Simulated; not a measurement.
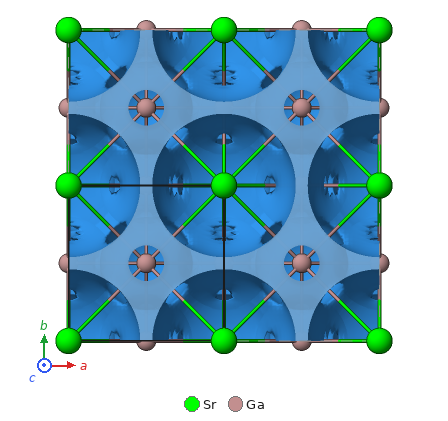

The blue surface encloses the points that the centre of a probe sphere of radius 0.10 Å can occupy in SrGa$_{4}$ in space group I4/mmm, computed on a grid of about 0.12 Å (2×2×1 cells shown, view along the c axis; pale faces close the region where the box cuts it).

Atoms are hard spheres with covalent radii (Cordero): Sr 1.95 Å, Ga 1.22 Å.

Origin of the cell: the end point of a relaxation with DFT, PAW plane waves, r2scan.

```
CELL_PARAMETERS angstrom
4.43722 0.00000 0.00000
0.00000 4.43722 0.00000
0.00000 0.00000 10.66316
ATOMIC_POSITIONS crystal
Sr 0.00000 0.00000 0.00000
Ga 0.50000 0.50000 0.88160
Ga 0.00000 0.00000 0.61840
Ga 0.50000 0.00000 0.75000
Ga 0.00000 0.50000 0.75000
Sr 0.50000 0.50000 0.50000
Ga 0.00000 0.00000 0.38160
Ga 0.50000 0.50000 0.11840
Ga 0.00000 0.50000 0.25000
Ga 0.50000 0.00000 0.25000
```

Is the space open to the probe made of pockets or channels?

Answer. Where they connect, they form a three-dimensional network.

What share of the cell can the probe's centre reach?

Answer. About 29 % of the volume (61 Å³ of 209.9 Å³).

Give the largest included and the largest free sphere.

Answer. The largest sphere that fits anywhere has a diameter of 1.16 Å; the largest that can travel through the crystal, about 0.8 Å.

How does the connectivity change as the probe shrinks?

Answer. Below a radius of about 0.42 Å the space forms a two-dimensional network in layers parallel to (001). Below a radius of about 0.35 Å the space forms a three-dimensional network. These are grid estimates, good to about 0.05 Å.

The run behind this (5 atoms in its input) needed 54 s (wall time) on 2 threads (processor not recorded). Launch command: `dft run input.yaml --threads 2 --pin off --max-ram 3584MiB --backend cpu --events-out ev --progress --plain --runs-dir out`. The program was a development build.
